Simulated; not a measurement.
## MoS2: a changed input and its effect

System: MoS2 (P6₃/mmc, 6 atoms in the cell).
Method of run 1: DFT LDA+U, scalar-relativistic, plane waves, PAW, Ueff = 1 eV on Mo atom 1 d; Ueff = 1 eV on Mo atom 2 d, spin-polarised.

The structure derives from an entry of the Crystallography Open Database. Text and figures count atoms from 1; the logs count them from 0 in places.

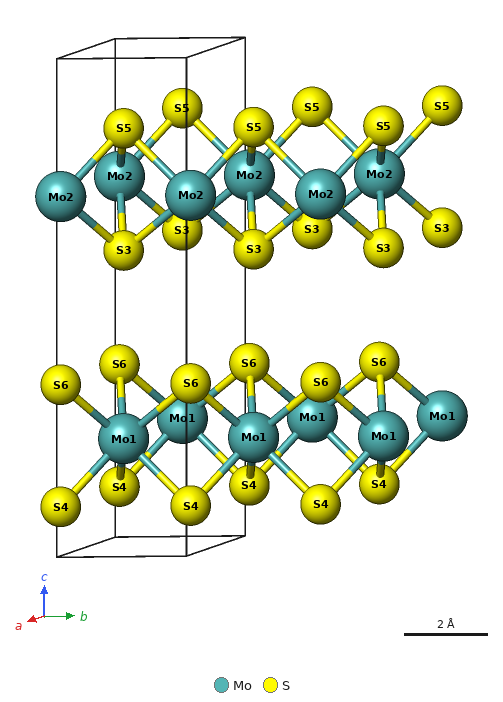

The structure (ball-and-stick view of the cell of the calculation, repeated 2 × 3 × 1, seen slightly off an axis; atoms are numbered from 1 in the order of the input). Near neighbours in the crystal (not all of them lie inside the picture): Mo has 6 S at 2.37 Å; S has 3 Mo at 2.37 Å.

### The input, run 1
```yaml
crystal:
  lattice:
    - [3.16100152, 0.0, 0.0]
    - [-1.58050076, 2.73750762, 0.0]
    - [0.0, 0.0, 12.2949997]
  atoms:
    - { symbol: Mo, position: [0.3333333333, 0.6666666667, 0.25], spin: 2.0 }
    - { symbol: Mo, position: [0.6666666667, 0.3333333333, 0.75], spin: 2.0 }
    - { symbol: S, position: [0.3333333333, 0.6666666667, 0.6275] }
    - { symbol: S, position: [0.6666666667, 0.3333333333, 0.1275] }
    - { symbol: S, position: [0.3333333333, 0.6666666667, 0.8725] }
    - { symbol: S, position: [0.6666666667, 0.3333333333, 0.3725] }
basis:
  ecutwfc: 420
  ecutrho_ratio: 4
kpoints:
  mp_grid: { grid: [7, 7, 2] }
hamiltonian:
  xc: lda
  hubbard:
    sites:
      - { site: 0, l: d, u_eff: 1.0, starting_ns: [{ spin: up, occupation_matrix: s0up }, { spin: down, occupation_matrix: s0down }] }
      - { site: 1, l: d, u_eff: 1.0, starting_ns: [{ spin: up, occupation_matrix: s1up }, { spin: down, occupation_matrix: s1down }] }
    occupation_matrices:
      s0up:
        matrix:
          - [0.97, 0.0, 0.0, 0.0, 0.0]
          - [0.0, 0.02, 0.0, 0.0, 0.0]
          - [0.0, 0.0, 0.02, 0.0, 0.0]
          - [0.0, 0.0, 0.0, 0.97, 0.0]
          - [0.0, 0.0, 0.0, 0.0, 0.02]
      s0down:
        matrix:
          - [0.02, 0.0, 0.0, 0.0, 0.0]
          - [0.0, 0.02, 0.0, 0.0, 0.0]
          - [0.0, 0.0, 0.02, 0.0, 0.0]
          - [0.0, 0.0, 0.0, 0.02, 0.0]
          - [0.0, 0.0, 0.0, 0.0, 0.02]
      s1up:
        matrix:
          - [0.97, 0.0, 0.0, 0.0, 0.0]
          - [0.0, 0.02, 0.0, 0.0, 0.0]
          - [0.0, 0.0, 0.97, 0.0, 0.0]
          - [0.0, 0.0, 0.0, 0.02, 0.0]
          - [0.0, 0.0, 0.0, 0.0, 0.02]
      s1down:
        matrix:
          - [0.02, 0.0, 0.0, 0.0, 0.0]
          - [0.0, 0.02, 0.0, 0.0, 0.0]
          - [0.0, 0.0, 0.02, 0.0, 0.0]
          - [0.0, 0.0, 0.0, 0.02, 0.0]
          - [0.0, 0.0, 0.0, 0.0, 0.02]
    ns_hold: { iters: 5 }
scf:
  occupations: { method: gaussian, width: 0.05 }
  lower_state_search: "off"
  max_iter: 150
output:
  forces: true
  stress: true
  eigenvalues: true
  populations: true
  hubbard: { sites: [{ site: 0, l: d }, { site: 1, l: d }] }
magnetization:
  spin_polarized: true
```

Command:
```bash
dft run input.yaml --threads 4 --pin off --max-ram 6144MiB --backend cpu --events-out ev --progress --plain --runs-dir out
```

Hardware: 4 threads of Arm Neoverse N1, 24 GiB of memory available, shared host.

### Output, shortened to warnings, some set-up lines, iterations and results (run 1)
```
Warning: crystal.symmetry: narrowed to the stabiliser of the occupation matrices — unitary ops 24 → 4; lowered by the specified shells (site 0, l: d), (site 1, l: d); largest admitted image defect 4.4e-16, smallest excluded 7.1e-1 — at a splitting's scale: the group the occupation matrices' own texture admits
WARN: the starting moments were not kept: the SCF closed with an absolute magnetisation of 8.9e-6 μB, where they sum to 4 μB in size (2 sites). That is at most 0.1 of that sum. Measured as dr2_m measures the in/out step, that magnetisation stands 5.9e-12 eV from none, at or under the dr2_threshold of 1.0e-7 eV: it is no larger than a step whose dr2_m would equal this threshold. The system may …
WARN: hamiltonian.hubbard: on 4 of 4 specified blocks the occupation matrix of this SCF's result fails the test of the specified filling. At site 0 ↑ (sites count from 0 in the list of atoms of the cell that this SCF solves) the least filled combination of the orbitals specified full has occupation 0.535, and the fullest combination of the orbitals specified empty has occupation 0.535; the …
Basis set: ecut = 420 eV, 2057 PW (Γ)
Symmetry: 4 space group operations
k-points: 32 of 98 (time reversal used)
Initial density: superposition of atomic densities (chi_scale 0.1, normalization cell)
[...]
SCF iter   1: F=—  HF=-13167.359219 eV  |F-HF|=—  |Δ(HF+E_count)|=         —  Δρ=9.22e-2 (↑9.22e-2 ↓4.14e-2)  dr2=1.35e1  dr2_m=2.91e0  M=0.020 μB ∫|m|=0.998 μB  β_m=0.30  …
SCF iter   2: F=—  HF=-13165.166991 eV  |F-HF|=—  |Δ(HF+E_count)|=    2.19e0  Δρ=5.24e-2 (↑5.24e-2 ↓3.37e-2)  dr2=2.17e0  dr2_m=1.42e0  M=0.023 μB ∫|m|=0.987 μB  β_m=0.30  …
SCF iter   3: F=—  HF=-13164.881818 eV  |F-HF|=—  |Δ(HF+E_count)|=   2.85e-1  Δρ=2.98e-2 (↑2.80e-2 ↓2.98e-2)  dr2=5.81e-1  dr2_m=7.18e-1  M=0.023 μB ∫|m|=0.920 μB  β_m=0.30  …
SCF iter   4: F=—  HF=-13164.880498 eV  |F-HF|=—  |Δ(HF+E_count)|=   1.32e-3  Δρ=2.33e-2 (↑2.33e-2 ↓1.72e-2)  dr2=1.57e-1  dr2_m=3.88e-1  M=0.015 μB ∫|m|=0.792 μB  β_m=0.30  …
SCF iter   5: F=—  HF=-13164.919333 eV  |F-HF|=—  |Δ(HF+E_count)|=   3.88e-2  Δρ=1.55e-2 (↑1.36e-2 ↓1.55e-2)  dr2=1.77e-2  dr2_m=2.04e-1  M=0.013 μB ∫|m|=0.725 μB  β_m=0.30  …
[... 6 lines ...]
SCF iter  12: F=—  HF=-13167.211624 eV  |F-HF|=—  |Δ(HF+E_count)|=   2.33e-5  Δρ=3.69e-5 (↑3.34e-5 ↓3.69e-5)  dr2=8.67e-7  dr2_m=1.03e-6  M=0.000 μB ∫|m|=0.002 μB  β_m=0.95  …
SCF iter  13: F=-13167.211625 eV  HF=-13167.211625 eV  |F-HF|=9.60e-9  |Δ(HF+E_count)|=   1.40e-6  Δρ=5.28e-6 (↑5.19e-6 ↓5.28e-6)  dr2=8.82e-8  dr2_m=1.58e-8  M=0.000 μB …
SCF iter  14: F=-13167.211625 eV  HF=-13167.211625 eV  |F-HF|=1.12e-8  |Δ(HF+E_count)|=   4.03e-8  Δρ=1.55e-6 (↑1.45e-6 ↓1.55e-6)  dr2=1.90e-8  dr2_m=1.82e-10  M=0.000 μB …
SCF iter  15: F=-13167.211625 eV  HF=-13167.211625 eV  |F-HF|=1.78e-8  |Δ(HF+E_count)|=   2.58e-9  Δρ=1.44e-6 (↑1.44e-6 ↓1.40e-6)  dr2=2.03e-8  dr2_m=3.50e-11  M=0.000 μB …
SCF 1 converged in 15 iterations: F = -13167.211625 eV  dr2 = 2.03e-8
SCF converged after 15 iterations
Magnetization: 0.0000 μB (26.0000 up, 26.0000 down)
Absolute magnetization: 0.0000 μB (∫|ρ↑−ρ↓|, with the PAW one-centre terms)
Spin contamination: 0.0000 ħ² per cell (⟨S²⟩ above its minimum at these occupations)
Per-site moments (μB) at R_I (Å): [(-1.5178696129905307e-6, 0.9760741621119455), (-1.8327748506598695e-6, 0.9760741621119459), (9.291303336524454e-7, 0.9760741621119459), (8.180338541578582e-7, 0.9760741621119455), (9.291303335459284e-7, 0.9760741621119459), (8.180338542696631e-7, …
Free energy (F): -13167.211625 eV
Harris-Foulkes:  -13167.211625 eV  (|F-HF|=1.78e-8)
Internal energy: -13167.211625 eV  (E = F + TS)
E sigma→0 (E₀):  -13167.211625 eV
Fermi energy:    11.366184 eV
--- Per-component energies (eV) ---
  E_band       = -322.240173
  E_kinetic    = 1320.595032
  E_local      = -4096.242505  (includes V_loc(G=0)·N_el)
  E_nonlocal   = 413.014938
  E_hartree    = 1585.442273
  E_xc         = -753.976897
  E_vxc        = -813.586668  (∫ρ·V_xc dr)
  E_hubbard    = 2.477716  (on-site DFT+U / exact-exchange correction)
  E_vhub       = -0.278506  (the Hubbard potential's part of the band-sum identity)
  E_paw        = -8453.969341  (= ΣΔE_a)
  E_vpaw       = -316.625232  (= ΣTr[D̂ρ^β])
  E_aug_tail   = 0.000033  (compensation charges beyond the density's cutoff)
  E_ewald      = -3186.111296
  E_core_change = 1.558423  (= ΣΔE_core)
  E_smearing   = -0.000000  (= −TS)
  E_closure    = -0.000000  (closes the sum)
  Σ components = -13167.211625   (vs F -13167.211625, Δ=0.00e0)
--- Specified on-site occupations, and those of the state reported ---
  electrons in the specified blocks: 4.2000 specified, 10.4679 found
  site 1 (l=d) ↓: largest change of an orbital's occupation 0.5686; electrons 0.1000 specified, 2.6170 found; spectral distance 1.1294
  site 0 (l=d) ↓: largest change of an orbital's occupation 0.5686; electrons 0.1000 specified, 2.6170 found; spectral distance 1.1293
  site 1 (l=d) ↑: largest change of an orbital's occupation 0.5149; electrons 2.0000 specified, 2.6170 found; spectral distance 1.0108
  site 0 (l=d) ↑: largest change of an orbital's occupation 0.5149; electrons 2.0000 specified, 2.6170 found; spectral distance 1.0108
--- Forces (eV/Å), atoms counted from 1 ---
  atom   1  Mo     0.00000000    -0.00000124     0.00000000
  atom   2  Mo     0.00000000     0.00000047     0.00000000
  atom   3  S      0.00000000    -0.00000013    -0.74276329
  atom   4  S      0.00000000     0.00000006    -0.74279963
  atom   5  S      0.00000000    -0.00000013     0.74276329
  atom   6  S      0.00000000     0.00000006     0.74279963
  max |Σ_I F_I| component: 9.12e-7 eV/Å
--- Stress (GPa, compression-positive) ---
[...]
```

For run 2 the input was changed thus:
```diff
-          - [0.97, 0.0, 0.0, 0.0, 0.0]
+          - [0.02, 0.0, 0.0, 0.0, 0.0]
-          - [0.0, 0.0, 0.02, 0.0, 0.0]
+          - [0.0, 0.0, 0.97, 0.0, 0.0]
-          - [0.97, 0.0, 0.0, 0.0, 0.0]
+          - [0.02, 0.0, 0.0, 0.0, 0.0]
-          - [0.0, 0.0, 0.0, 0.02, 0.0]
+          - [0.0, 0.0, 0.0, 0.97, 0.0]
-    ns_hold: { iters: 5 }
+    ns_hold: until_converged
```

What does this change do to the results?

Both reach the same energy, so the change doesn't alter the result.

### Output, shortened to warnings, some set-up lines, iterations and results (run 2)
```
Warning: crystal.symmetry: narrowed to the stabiliser of the occupation matrices — unitary ops 24 → 8; lowered by the specified shells (site 0, l: d), (site 1, l: d); largest admitted image defect 4.4e-16, smallest excluded 7.1e-1 — at a splitting's scale: the group the occupation matrices' own texture admits
WARN: the starting moments were not kept: the SCF closed with an absolute magnetisation of 3.6e-6 μB, where they sum to 4 μB in size (2 sites). That is at most 0.1 of that sum. Measured as dr2_m measures the in/out step, that magnetisation stands 1.0e-12 eV from none, at or under the dr2_threshold of 1.0e-7 eV: it is no larger than a step whose dr2_m would equal this threshold. The system may …
WARN: hamiltonian.hubbard: on 4 of 4 specified blocks the occupation matrix of this SCF's result fails the test of the specified filling. At site 0 ↑ (sites count from 0 in the list of atoms of the cell that this SCF solves) the least filled combination of the orbitals specified full has occupation 0.479, and the fullest combination of the orbitals specified empty has occupation 0.589; the …
Basis set: ecut = 420 eV, 2057 PW (Γ)
Symmetry: 8 space group operations
k-points: 32 of 98
Initial density: superposition of atomic densities (chi_scale 0.1, normalization cell)
[...]
SCF iter   1: F=—  HF=-13167.174484 eV  |F-HF|=—  |Δ(HF+E_count)|=         —  Δρ=9.16e-2 (↑9.16e-2 ↓4.14e-2)  dr2=1.32e1  dr2_m=2.89e0  M=0.020 μB ∫|m|=1.020 μB  β_m=0.30  …
SCF iter   2: F=—  HF=-13165.025935 eV  |F-HF|=—  |Δ(HF+E_count)|=    2.15e0  Δρ=5.21e-2 (↑5.21e-2 ↓3.38e-2)  dr2=2.12e0  dr2_m=1.42e0  M=0.000 μB ∫|m|=1.023 μB  β_m=0.30  …
SCF iter   3: F=—  HF=-13164.750966 eV  |F-HF|=—  |Δ(HF+E_count)|=   2.75e-1  Δρ=2.97e-2 (↑2.80e-2 ↓2.97e-2)  dr2=5.78e-1  dr2_m=7.14e-1  M=0.000 μB ∫|m|=0.964 μB  β_m=0.30  …
SCF iter   4: F=—  HF=-13164.747837 eV  |F-HF|=—  |Δ(HF+E_count)|=   3.13e-3  Δρ=2.30e-2 (↑2.30e-2 ↓1.72e-2)  dr2=1.43e-1  dr2_m=3.83e-1  M=0.000 μB ∫|m|=0.842 μB  β_m=0.30  …
SCF iter   5: F=—  HF=-13164.787616 eV  |F-HF|=—  |Δ(HF+E_count)|=   3.98e-2  Δρ=1.53e-2 (↑1.35e-2 ↓1.53e-2)  dr2=1.61e-2  dr2_m=2.00e-1  M=0.000 μB ∫|m|=0.781 μB  β_m=0.30  …
[... 13 lines ...]
SCF iter  19: F=—  HF=-13167.211624 eV  |F-HF|=—  |Δ(HF+E_count)|=   6.80e-3  Δρ=3.61e-5 (↑3.61e-5 ↓1.99e-5)  dr2=9.72e-7  dr2_m=5.82e-7  M=0.000 μB ∫|m|=0.001 μB  β_m=0.92  …
SCF iter  20: F=-13167.211625 eV  HF=-13167.211625 eV  |F-HF|=2.99e-8  |Δ(HF+E_count)|=   5.51e-7  Δρ=7.80e-6 (↑7.58e-6 ↓7.80e-6)  dr2=6.47e-8  dr2_m=4.41e-8  M=0.000 μB …
SCF iter  21: F=-13167.211625 eV  HF=-13167.211625 eV  |F-HF|=7.79e-10  |Δ(HF+E_count)|=   5.99e-8  Δρ=1.33e-6 (↑1.33e-6 ↓1.03e-6)  dr2=4.00e-9  dr2_m=7.50e-10  M=0.000 μB …
SCF iter  22: F=-13167.211625 eV  HF=-13167.211625 eV  |F-HF|=5.46e-12  |Δ(HF+E_count)|=   1.73e-9  Δρ=2.42e-7 (↑2.42e-7 ↓2.09e-7)  dr2=3.89e-10  dr2_m=6.15e-12  M=0.000 μB …
SCF 1 converged in 22 iterations: F = -13167.211625 eV  dr2 = 3.89e-10
SCF converged after 22 iterations
Magnetization: 0.0000 μB (26.0000 up, 26.0000 down)
Absolute magnetization: 0.0000 μB (∫|ρ↑−ρ↓|, with the PAW one-centre terms)
Spin contamination: 0.0000 ħ² per cell (⟨S²⟩ above its minimum at these occupations)
Per-site moments (μB) at R_I (Å): [(-6.264212162609011e-7, 0.9760741621119455), (-6.264212161831091e-7, 0.9760741621119459), (3.4418113731193465e-7, 0.9760741621119459), (3.4418113737907376e-7, 0.9760741621119455), (3.4418113734780104e-7, 0.9760741621119459), (3.441811373606195e-7, …
Free energy (F): -13167.211625 eV
Harris-Foulkes:  -13167.211625 eV  (|F-HF|=5.46e-12)
Internal energy: -13167.211625 eV  (E = F + TS)
E sigma→0 (E₀):  -13167.211625 eV
Fermi energy:    11.366188 eV
--- Per-component energies (eV) ---
  E_band       = -322.240007
  E_kinetic    = 1320.595006
  E_local      = -4096.241860  (includes V_loc(G=0)·N_el)
  E_nonlocal   = 413.014895
  E_hartree    = 1585.441679
  E_xc         = -753.976906
  E_vxc        = -813.586676  (∫ρ·V_xc dr)
  E_hubbard    = 2.477716  (on-site DFT+U / exact-exchange correction)
  E_vhub       = -0.278508  (the Hubbard potential's part of the band-sum identity)
  E_paw        = -8453.969315  (= ΣΔE_a)
  E_vpaw       = -316.625215  (= ΣTr[D̂ρ^β])
  E_aug_tail   = 0.000033  (compensation charges beyond the density's cutoff)
  E_ewald      = -3186.111296
  E_core_change = 1.558423  (= ΣΔE_core)
  E_smearing   = -0.000000  (= −TS)
  E_closure    = 0.000000  (closes the sum)
  Σ components = -13167.211625   (vs F -13167.211625, Δ=0.00e0)
--- Specified on-site occupations, and those of the state reported ---
  electrons in the specified blocks: 4.2000 specified, 10.4679 found
  site 1 (l=d) ↑: largest change of an orbital's occupation 0.5686; electrons 2.0000 specified, 2.6170 found; spectral distance 1.0108
  site 0 (l=d) ↑: largest change of an orbital's occupation 0.5686; electrons 2.0000 specified, 2.6170 found; spectral distance 1.0108
  site 1 (l=d) ↓: largest change of an orbital's occupation 0.5686; electrons 0.1000 specified, 2.6170 found; spectral distance 1.1294
  site 0 (l=d) ↓: largest change of an orbital's occupation 0.5686; electrons 0.1000 specified, 2.6170 found; spectral distance 1.1294
--- Forces (eV/Å), atoms counted from 1 ---
  atom   1  Mo     0.00000000     0.00000153     0.00000000
  atom   2  Mo     0.00000000    -0.00000153     0.00000000
  atom   3  S     -0.00000000     0.00000006    -0.74278171
  atom   4  S      0.00000000    -0.00000006    -0.74278171
  atom   5  S     -0.00000000     0.00000006     0.74278171
  atom   6  S      0.00000000    -0.00000006     0.74278171
  max |Σ_I F_I| component: 0.00e0 eV/Å
--- Stress (GPa, compression-positive) ---
[...]
```

### The two runs side by side

| quantity | run 1 | run 2 |
| --- | --- | --- |
| outcome | converged | converged |
| free energy per atom (eV) | −2194.5353 | −2194.5353 |
| gap on the mesh (eV) | 0.94 | 0.94 |
| net moment of the cell (μB) | 0.00 | 0.00 |
| absolute moment of the cell (μB) | 0.00 | 0.00 |
| pressure (GPa) | 1.01 | 1.01 |
| largest force (eV/Å) | 0.743 | 0.743 |
| SCF iterations | 15 | – |
| irreducible k-points | 32 | 32 |
| plane waves at Γ | 2057 | 2057 |
| wall time (shared host) | 21 s | 19 s |

For both runs: Warnings: starting moments were lost or changed; the typed occupations were not kept; the occupation matrices lower the symmetry.
